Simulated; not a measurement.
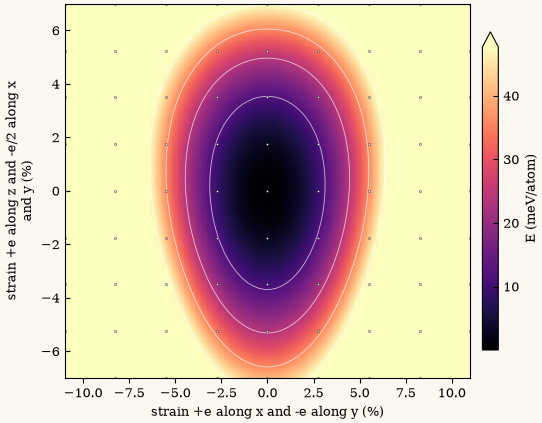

Si (Fd-3m, No. 227; 2 atoms in the cell). 
- The energy is mapped over two homogeneous strains (x, y and z along the cube axes).
- First axis: strain +e along x and -e along y. Second axis: strain +e along z and -e/2 along x and y.
- Nothing is relaxed (symmetry fixes all fractional coordinates).
- Grid: 9 × 9 points; 45 points were computed and 36 follow by symmetry.
- Points are written as (first, second).
- Energies: meV/atom, counted from the lowest grid point.
- The band gap closes in part of the range.
- Computed with DFT PBE, scalar-relativistic, plane waves, PAW. Settings: cutoff 420 eV, k-mesh 8×8×8, gaussian smearing 0.05 eV, no spin polarisation.

In the figure: a smooth colour map with a few white contour lines, dots at the grid points, one colour for all values above the top of the scale. Between grid points the surface is interpolated.

Q: Where is the minimum, and how stiff is the crystal against these two strains (in GPa)?

A: The interpolated minimum is at 0.0 % and 0.0 %. Divided by the cell volume of 40.9 Å³, the second derivatives of the energy there are about 195 GPa along the first strain and 144 GPa along the second, with a cross term of about 0 GPa (clamped ions). Round the minimum the two coordinates are nearly uncoupled.

PAW datasets: the set soft_1.

Time and hardware: the run behind this (2 atoms in its input) took 33 s (wall time) on one thread of AMD EPYC 9R45 (Zen 5). Command: `dft run input.yaml --threads 1 --pin off --max-ram 2048MiB --backend cpu --events-out ev --progress --plain --runs-dir out`. The host was shared, so the time is rough. The program was a development build.
